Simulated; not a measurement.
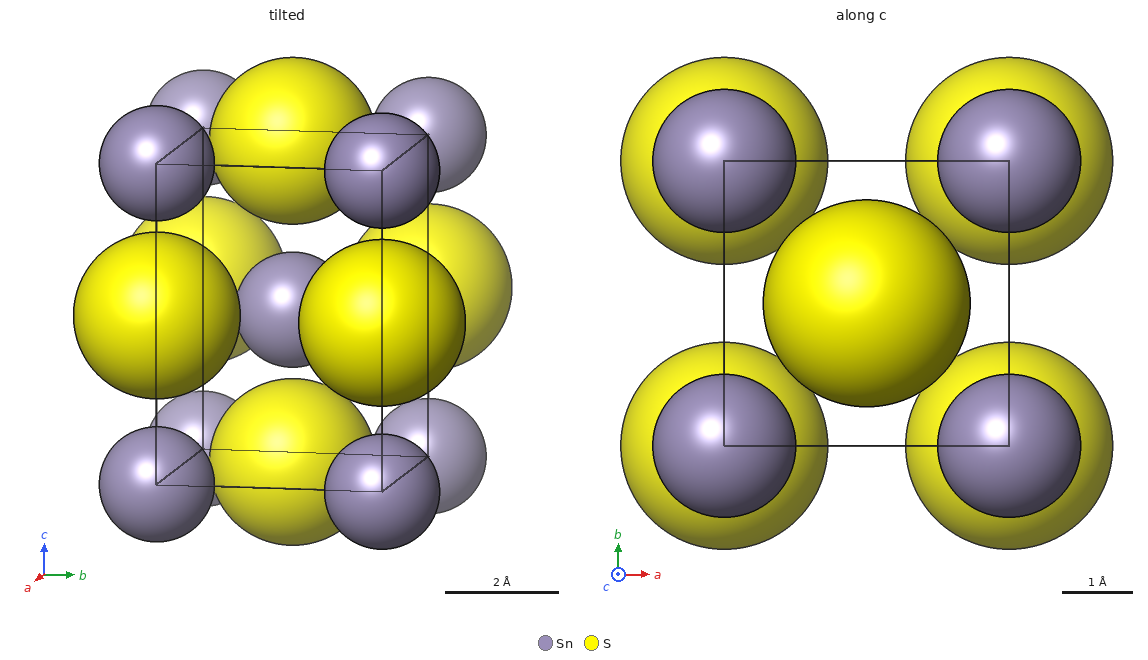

View slightly off an axis and along the c axis, drawn as a space-filling model. The parallelepiped is the conventional unit cell.

SnS, space group I4mm (No. 107), a = 4.10 Å, b = 4.10 Å, c = 5.80 Å, α = 90.00°, β = 90.00°, γ = 90.00°.

Level of theory and settings: unnamed code, DFT PBE, scalar-relativistic, plane waves, PAW, E_cut = 420 eV, k-points about 0.23 Å⁻¹ apart, Gaussian smearing of 0.02 eV, no spin polarisation.

Is the electronic structure metallic or gapped?

Answer. A semiconductor at this level, with a gap of 0.70 eV on the k-mesh (the true edges may lie between mesh points, so the gap can be somewhat smaller).

Give the pressure and its sign.

Answer. The computed pressure is 1.7 GPa (compressed: it would expand).

It derives from a structure as deposited in the Crystallography Open Database. The cell was then strained or its atoms displaced on purpose. It went into a calculation with the program.

The PBE single point behind this (2 atoms in its input) took 4.6 s of wall time on one thread (processor not recorded). Command: `dft run input.yaml --threads 1 --pin off --max-ram 1331MiB --backend cpu --events-out ev --progress --plain --runs-dir out`. The program was a development build.
